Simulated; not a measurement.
## Geometry relaxation, with input and output: RuSi6 (part 1 of 3)

System: RuSi6 (slab, 7 atoms in the cell).
Method: DFT PBEsol, scalar-relativistic, plane waves, PAW, spin-polarised.

The structure derives from an entry of the Crystallography Open Database. The input holds or restrains some coordinates. It belongs to a series of runs on one base structure; here: Ru put at a top Si site. Figures and captions count atoms from 1; the log counts them from 0 in places.

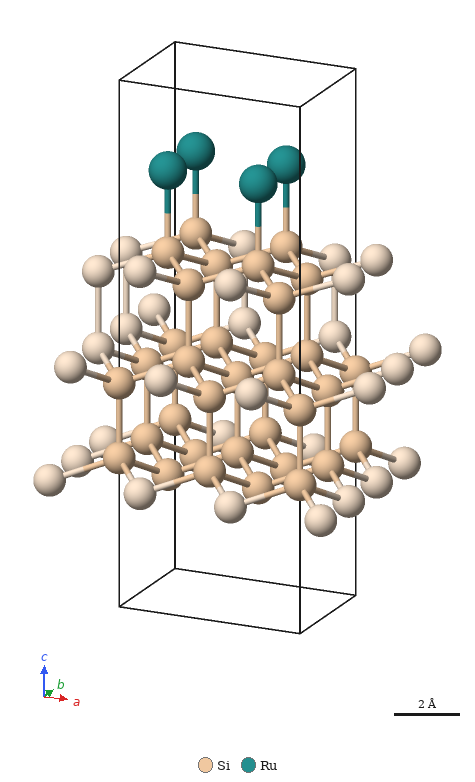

Fig. 1: The input geometry (ball-and-stick view of the 2 × 2 repeat of the cell, with the vacuum cut short, seen slightly off an axis; neighbours outside the cell are drawn fainter). An atom can appear more than once, as a periodic image.

## Input file
```yaml
crystal:
  lattice:
    - [3.8417168278, 0.0, 0.0]
    - [-1.9208584139, 3.327024367, 0.0]
    - [0.0, 0.0, 26.0576844733]
  atoms:
    - { symbol: Si, position: [0.3333333333, 0.6666666667, 0.3261993601] }
    - { symbol: Si, position: [0.0, 0.0, 0.3562936366] }
    - { symbol: Si, position: [0.0, 0.0, 0.4465764664] }
    - { symbol: Si, position: [0.6666666667, 0.3333333333, 0.4759187077] }
    - { symbol: Si, position: [0.6666666667, 0.3333333333, 0.5684832977] }
    - { symbol: Si, position: [0.3333333333, 0.6666666667, 0.5943515468] }
    - { symbol: Ru, position: [0.3333333333, 0.6666666667, 0.6933626467], spin: 4.0 }
basis:
  ecutwfc: 420
kpoints:
  mp_grid: { grid: [9, 9, 1] }
hamiltonian:
  xc: pbesol
scf:
  occupations: { method: gaussian, width: 0.05 }
output:
  forces: true
  eigenvalues: true
  populations: true
  write_density: true
  write_potential: true
  elf: true
  volumetric_format: npy
magnetization:
  spin_polarized: true
relax:
  adjacent_minimum: "off"
  f_tol: 0.03
  max_steps: 70
  constraints: [{ sites: [0, 1, 2] }]
efield:
  axis: 3
  dipole_correction: true
  ramp_width: 0.04
```

Run as:
```bash
dft run input.yaml --threads 1 --pin off --max-ram 2560MiB --backend cpu --events-out ev --progress --plain --runs-dir out
```

## Log
```
Engine: dft, x86_64-unknown-linux-gnu
Pseudopotentials: kind: paw
Pseudopotential: Si, paw, valence charge 4, recommended cutoff 420 eV (normal), Si.paw
Pseudopotential: Ru, paw, valence charge 16, recommended cutoff 420 eV (normal), Ru.paw
Functional definition: PBEsol
  exchange = pbesol_x
  correlation = pbesol_c
Crystal: 7 atoms, lattice volume = 333.056 Å³
Basis set: ecut = 420 eV, 6519 PW (Γ), exchange–correlation on 54×54×360 points (8 copies of the dense FFT grid, shifted against one another)
Bands: 29, of which v1, the nominal top of the filled ones, is band 20 counted from 1 (19 counted from 0)
Symmetry: 6 space group operations
k-points: 12 of 81 (time reversal used)
Non-local potential: Si, projectors of the file, l = 0: 2, l = 1: 2, l = 2: 2
Non-local potential: Ru, projectors of the file, l = 0: 3, l = 1: 2, l = 2: 2, l = 3: 1
PAW form: soft (Blöchl's): semilocal exchange-correlation on the pseudo side does not see the compensation charge
PAW frozen core: Si, regenerated for the run's functional, and the local potential with it (the file was generated under x = pbe(κ = 0.804, μ = 0.2195149727645171), c = pbe(β = 0.06672455060314922))
PAW frozen core: Ru, regenerated for the run's functional, and the local potential with it (the file was generated under x = pbe(κ = 0.804, μ = 0.2195149727645171), c = pbe(β = 0.06672455060314922))
PAW one-centre angular grid: Si, 110 points (default); XC on 64 Gauss nodes
PAW one-centre angular grid: Ru, 590 points (default); XC on 64 Gauss nodes
Initial density: superposition of atomic densities (neutral atoms: chi_scale 0, normalization atom)
Starting moments: Σ|m| = 4 μB on 1 of 7 sites
Initial wavefunctions: pseudopotential atomic-orbital guess
Functional: x = pbesol(κ = 0.804, μ = 0.12345679012345678), c = pbesol(β = 0.046)
SCF iter   1: F=—  HF=-9539.582637 eV  |F-HF|=—  |Δ(HF+E_count)|=         —  Δρ=1.93e-2 (↑1.82e-2 ↓1.93e-2)  dr2=2.81e1  dr2_m=8.01e-2  M=3.369 μB ∫|m|=3.432 μB  β_m=1.00  ethr=3.10e-3  p=-0.000 e·Å  D=-2.59e-7 V/Å  ΔV_dip=0.00 eV  dr2_dipole=1.30e1  V_vac-E_F(+/−)=6.11/6.11 eV  ⟨swp⟩=9.5  Hψ=4331  notcnv=0
Mixer restart at iter 1: flushing history
efield: sawtooth ramp at fractional position 0.9898 (placed from the atoms, in the widest stretch of the axis that holds none; the zero of the levels goes with the place), width 0.0400; the density the first Hamiltonian is built on has a dipole p = -0.000 e·Å; the dipole correction subtracts the counter field D = -2.59e-7 V/Å, which shifts the + side's vacuum level by +0.00 eV against the − side's; the planar-averaged density in the ramp window peaks in size at 5.3e-7 e/Å³
preconditioner: auto → LDOS  [metal: Δε(μ)=0.018 eV  Ē_g=6.686 eV  σ=0.050 eV  W_gap=0.19  n_scr=32 (ndim 8)  ℏωp=11.5 eV  f_vac=0.471  D(μ)=8.80/eV (n_scr^D=72)]
spin=Collinear: LDOS preconditioning applied to the charge; magnetization (m = ρ↑ − ρ↓) channel mixes plain (no charge-response kernel on spin).
SCF iter   2: F=—  HF=-9539.077301 eV  |F-HF|=—  |Δ(HF+E_count)|=   5.05e-1  Δρ=1.22e-2 (↑1.22e-2 ↓1.16e-2)  dr2=1.29e1  dr2_m=5.84e-3  M=3.050 μB ∫|m|=3.182 μB  β_m=0.54  ethr=3.10e-3  p=0.029 e·Å  D=1.57e-2 V/Å  ΔV_dip=-0.41 eV  dr2_dipole=5.37e0  V_vac-E_F(+/−)=5.56/5.97 eV  ⟨swp⟩=2.0  Hψ=1132  notcnv=0  defer=25
density mixer auto → msr1: a metal under ldos (density of states about μ 1.27 of a free-electron gas's, 32 screened modes)
SCF iter   3: F=—  HF=-9538.546427 eV  |F-HF|=—  |Δ(HF+E_count)|=   5.31e-1  Δρ=6.06e-3 (↑5.39e-3 ↓6.06e-3)  dr2=9.11e-1  dr2_m=7.55e-2  M=2.269 μB ∫|m|=2.936 μB  β_m=0.73  ethr=3.10e-3  p=0.096 e·Å  D=5.22e-2 V/Å  ΔV_dip=-1.36 eV  dr2_dipole=3.62e-1  V_vac-E_F(+/−)=4.22/5.58 eV  ⟨swp⟩=3.2  Hψ=1254  notcnv=0  defer=54
SCF iter   4: F=—  HF=-9538.640475 eV  |F-HF|=—  |Δ(HF+E_count)|=   9.40e-2  Δρ=2.53e-3 (↑2.44e-3 ↓2.53e-3)  dr2=3.24e-1  dr2_m=1.14e-2  M=2.104 μB ∫|m|=2.993 μB  β_m=0.87  ethr=2.28e-3  p=0.075 e·Å  D=4.06e-2 V/Å  ΔV_dip=-1.06 eV  dr2_dipole=8.78e-2  V_vac-E_F(+/−)=4.29/5.34 eV  ⟨swp⟩=2.2  Hψ=973  notcnv=0  defer=49
SCF iter   5: F=—  HF=-9538.664949 eV  |F-HF|=—  |Δ(HF+E_count)|=   2.45e-2  Δρ=2.02e-3 (↑2.02e-3 ↓1.33e-3)  dr2=1.00e-1  dr2_m=6.80e-3  M=1.721 μB ∫|m|=3.145 μB  β_m=0.93  ethr=8.09e-4  p=0.060 e·Å  D=3.24e-2 V/Å  ΔV_dip=-0.84 eV  dr2_dipole=6.64e-2  V_vac-E_F(+/−)=4.11/4.96 eV  ⟨swp⟩=2.3  Hψ=895  notcnv=0  defer=53
SCF iter   6: F=—  HF=-9538.691971 eV  |F-HF|=—  |Δ(HF+E_count)|=         —  Δρ=5.86e-4 (↑5.56e-4 ↓5.86e-4)  dr2=4.32e-2  dr2_m=2.78e-4  M=1.512 μB ∫|m|=3.235 μB  β_m=0.93  ethr=2.50e-4  p=0.045 e·Å  D=2.42e-2 V/Å  ΔV_dip=-0.63 eV  dr2_dipole=3.04e-2  V_vac-E_F(+/−)=4.11/4.74 eV  ⟨swp⟩=3.2  Hψ=1268  notcnv=0  defer=53
SCF iter   7: F=—  HF=-9538.692710 eV  |F-HF|=—  |Δ(HF+E_count)|=   7.39e-4  Δρ=3.59e-4 (↑3.00e-4 ↓3.59e-4)  dr2=2.37e-2  dr2_m=1.36e-4  M=1.509 μB ∫|m|=3.262 μB  β_m=0.81  ethr=1.08e-4  p=0.043 e·Å  D=2.32e-2 V/Å  ΔV_dip=-0.60 eV  dr2_dipole=1.64e-2  V_vac-E_F(+/−)=4.11/4.72 eV  ⟨swp⟩=1.2  Hψ=743  notcnv=0  defer=51
SCF iter   8: F=—  HF=-9538.692552 eV  |F-HF|=—  |Δ(HF+E_count)|=   1.58e-4  Δρ=3.15e-4 (↑2.09e-4 ↓3.15e-4)  dr2=1.64e-2  dr2_m=4.98e-5  M=1.513 μB ∫|m|=3.260 μB  β_m=0.68  ethr=5.93e-5  p=0.040 e·Å  D=2.19e-2 V/Å  ΔV_dip=-0.57 eV  dr2_dipole=1.01e-2  V_vac-E_F(+/−)=4.15/4.72 eV  ⟨swp⟩=1.0  Hψ=697  notcnv=0  defer=51
SCF iter   9: F=—  HF=-9538.692311 eV  |F-HF|=—  |Δ(HF+E_count)|=   2.40e-4  Δρ=2.17e-4 (↑1.54e-4 ↓2.17e-4)  dr2=9.78e-3  dr2_m=2.51e-5  M=1.513 μB ∫|m|=3.265 μB  β_m=0.62  ethr=4.10e-5  p=0.039 e·Å  D=2.13e-2 V/Å  ΔV_dip=-0.56 eV  dr2_dipole=6.38e-3  V_vac-E_F(+/−)=4.17/4.72 eV  ⟨swp⟩=1.0  Hψ=704  notcnv=0  defer=51
SCF iter  10: F=—  HF=-9538.692122 eV  |F-HF|=—  |Δ(HF+E_count)|=   1.89e-4  Δρ=1.80e-4 (↑1.44e-4 ↓1.80e-4)  dr2=1.18e-3  dr2_m=6.06e-5  M=1.514 μB ∫|m|=3.280 μB  β_m=0.65  ethr=2.44e-5  p=0.036 e·Å  D=1.98e-2 V/Å  ΔV_dip=-0.51 eV  dr2_dipole=6.96e-4  V_vac-E_F(+/−)=4.19/4.70 eV  ⟨swp⟩=1.0  Hψ=712  notcnv=0  defer=51
SCF iter  11: F=—  HF=-9538.692223 eV  |F-HF|=—  |Δ(HF+E_count)|=   1.00e-4  Δρ=5.95e-5 (↑5.07e-5 ↓5.95e-5)  dr2=5.92e-5  dr2_m=5.69e-6  M=1.517 μB ∫|m|=3.283 μB  β_m=0.68  ethr=2.96e-6  p=0.036 e·Å  D=1.94e-2 V/Å  ΔV_dip=-0.50 eV  dr2_dipole=2.13e-6  V_vac-E_F(+/−)=4.20/4.71 eV  ⟨swp⟩=1.9  Hψ=855  notcnv=0  defer=51
SCF iter  12: F=—  HF=-9538.692253 eV  |F-HF|=—  |Δ(HF+E_count)|=   3.06e-5  Δρ=3.37e-5 (↑2.67e-5 ↓3.37e-5)  dr2=2.64e-5  dr2_m=1.80e-6  M=1.518 μB ∫|m|=3.281 μB  β_m=0.64  ethr=1.48e-7  p=0.036 e·Å  D=1.98e-2 V/Å  ΔV_dip=-0.52 eV  dr2_dipole=1.09e-5  V_vac-E_F(+/−)=4.20/4.71 eV  ⟨swp⟩=2.2  Hψ=1048  notcnv=0  defer=47
SCF iter  13: F=-9538.692256 eV  HF=-9538.692256 eV  |F-HF|=4.54e-7  |Δ(HF+E_count)|=   2.79e-6  Δρ=1.09e-5 (↑9.27e-6 ↓1.09e-5)  dr2=1.68e-6  dr2_m=2.12e-7  M=1.517 μB ∫|m|=3.283 μB  ethr=5.63e-8  p=0.036 e·Å  D=1.97e-2 V/Å  ΔV_dip=-0.51 eV  dr2_dipole=1.15e-7  V_vac-E_F(+/−)=4.20/4.71 eV  ⟨swp⟩=21.6  Hψ=6769  notcnv=0
SCF 1 converged in 13 iterations: F = -9538.692256 eV  dr2 = 1.68e-6
  greatest PAW one-centre occupation: 1.002 electrons in one spin orbital (limit 2), on the Ru atom at site 6 (counted from 0), in its partial waves of l = 0
relax step   1: F+E_penalty+E_count = -9538.69225569 eV  Δ(F+E_penalty+E_count) = +0.000e0 eV  max|allowed force component| = 2.100e0 eV/Å  Δτ_max = 0.0000 Å  (13 SCF iters, dr2 threshold 2.25e-5 eV, accepted)
Initial density: handed on by an earlier stage of this run
Starting moments: Σ|m| = 4 μB on 1 of 7 sites; this step starts from the density that it was given
Initial wavefunctions: those handed on with the density
iter 1 solved again at ethr=5.95e-4 eV; its pass at ethr=3.10e-3 eV (dr2=2.38e-1 eV) is discarded
SCF iter   1: F=—  HF=-9538.948290 eV  |F-HF|=—  |Δ(HF+E_count)|=         —  Δρ=1.22e-2 (↑1.22e-2 ↓1.03e-2)  dr2=2.38e-1  dr2_m=3.45e-1  M=1.395 μB ∫|m|=3.012 μB  β_m=1.00  ethr=5.95e-4  p=0.036 e·Å  D=1.97e-2 V/Å  ΔV_dip=-0.51 eV  dr2_dipole=3.89e-3  V_vac-E_F(+/−)=4.20/4.72 eV  ⟨swp⟩=1.2  Hψ=2980  notcnv=0  defer=56
efield: sawtooth ramp at fractional position 0.9898 (handed on by an earlier solve), width 0.0400; the density the first Hamiltonian is built on has a dipole p = 0.036 e·Å; the dipole correction subtracts the counter field D = 1.97e-2 V/Å, which shifts the + side's vacuum level by -0.51 eV against the − side's; the planar-averaged density in the ramp window peaks in size at 8.9e-7 e/Å³
preconditioner: auto → LDOS  [metal: Δε(μ)=0.010 eV  Ē_g=6.464 eV  σ=0.050 eV  W_gap=0.11  n_scr=32 (ndim 8)  ℏωp=11.5 eV  f_vac=0.487  D(μ)=5.55/eV (n_scr^D=14)]
spin=Collinear: LDOS preconditioning applied to the charge; magnetization (m = ρ↑ − ρ↓) channel mixes plain (no charge-response kernel on spin).
SCF iter   2: F=—  HF=-9539.079129 eV  |F-HF|=—  |Δ(HF+E_count)|=   1.31e-1  Δρ=3.30e-3 (↑3.30e-3 ↓2.43e-3)  dr2=8.59e-2  dr2_m=6.76e-3  M=1.293 μB ∫|m|=2.903 μB  β_m=0.33  ethr=5.95e-4  p=0.039 e·Å  D=2.11e-2 V/Å  ΔV_dip=-0.55 eV  dr2_dipole=5.67e-3  V_vac-E_F(+/−)=4.14/4.69 eV  ⟨swp⟩=2.2  Hψ=1276  notcnv=0  defer=56
density mixer auto → msr1: a metal under ldos (density of states about μ 1.24 of a free-electron gas's, 32 screened modes)
SCF iter   3: F=—  HF=-9539.064285 eV  |F-HF|=—  |Δ(HF+E_count)|=   1.48e-2  Δρ=1.75e-3 (↑1.75e-3 ↓1.70e-3)  dr2=3.30e-2  dr2_m=3.15e-3  M=1.277 μB ∫|m|=2.885 μB  β_m=0.58  ethr=2.15e-4  p=0.039 e·Å  D=2.12e-2 V/Å  ΔV_dip=-0.55 eV  dr2_dipole=4.29e-3  V_vac-E_F(+/−)=4.14/4.69 eV  ⟨swp⟩=2.0  Hψ=746  notcnv=0  defer=56
SCF iter   4: F=—  HF=-9539.061335 eV  |F-HF|=—  |Δ(HF+E_count)|=   2.95e-3  Δρ=3.93e-4 (↑3.93e-4 ↓2.09e-4)  dr2=1.98e-3  dr2_m=1.71e-4  M=1.275 μB ∫|m|=2.882 μB  β_m=0.75  ethr=8.26e-5  p=0.037 e·Å  D=2.01e-2 V/Å  ΔV_dip=-0.52 eV  dr2_dipole=5.65e-4  V_vac-E_F(+/−)=4.17/4.69 eV  ⟨swp⟩=2.4  Hψ=966  notcnv=0  defer=56
SCF iter   5: F=—  HF=-9539.061595 eV  |F-HF|=—  |Δ(HF+E_count)|=   2.59e-4  Δρ=1.18e-4 (↑1.18e-4 ↓1.16e-4)  dr2=1.70e-4  dr2_m=3.08e-5  M=1.261 μB ∫|m|=2.866 μB  β_m=0.77  ethr=4.94e-6  p=0.036 e·Å  D=1.96e-2 V/Å  ΔV_dip=-0.51 eV  dr2_dipole=1.48e-5  V_vac-E_F(+/−)=4.19/4.70 eV  ⟨swp⟩=2.0  Hψ=908  notcnv=0  defer=56
SCF iter   6: F=-9539.061483 eV  HF=-9539.061582 eV  |F-HF|=9.90e-5  |Δ(HF+E_count)|=   1.23e-5  Δρ=4.21e-5 (↑4.21e-5 ↓3.61e-5)  dr2=7.63e-5  dr2_m=1.37e-6  M=1.261 μB ∫|m|=2.867 μB  ethr=2.50e-7  p=0.036 e·Å  D=1.98e-2 V/Å  ΔV_dip=-0.51 eV  dr2_dipole=3.09e-5  V_vac-E_F(+/−)=4.18/4.70 eV  ⟨swp⟩=19.6  Hψ=7468  notcnv=0
SCF 2 converged in 6 iterations: F = -9539.061483 eV  dr2 = 7.63e-5
[... from here on the iterations of each SCF are left out, up to the last one ...]
relax step   2: F+E_penalty+E_count = -9539.06148317 eV  Δ(F+E_penalty+E_count) = -3.692e-1 eV  max|allowed force component| = 1.080e0 eV/Å  Δτ_max = 0.1936 Å  (6 SCF iters, dr2 threshold 1.00e-4 eV, accepted)
efield: sawtooth ramp at fractional position 0.9898 (handed on by an earlier solve), width 0.0400; the density the first Hamiltonian is built on has a dipole p = 0.036 e·Å; the dipole correction subtracts the counter field D = 1.98e-2 V/Å, which shifts the + side's vacuum level by -0.51 eV against the − side's; the planar-averaged density in the ramp window peaks in size at 7.0e-7 e/Å³
preconditioner: auto → LDOS  [metal: Δε(μ)=0.021 eV  Ē_g=6.440 eV  σ=0.050 eV  W_gap=0.23  n_scr=32 (ndim 8)  ℏωp=11.5 eV  f_vac=0.489  D(μ)=6.79/eV (n_scr^D=32)]
spin=Collinear: LDOS preconditioning applied to the charge; magnetization (m = ρ↑ − ρ↓) channel mixes plain (no charge-response kernel on spin).
density mixer auto → msr1: a metal under ldos (density of states about μ 1.26 of a free-electron gas's, 32 screened modes)
SCF 3 converged in 6 iterations: F = -9539.086546 eV  dr2 = 4.84e-6
```

The PBEsol relaxation behind this (7 atoms in its input) took 3.2 min (wall time) on one thread of Intel Xeon at 2.7 GHz, with a peak memory of 0.66 GiB. The host was shared, so the time is rough. The program was a development build.
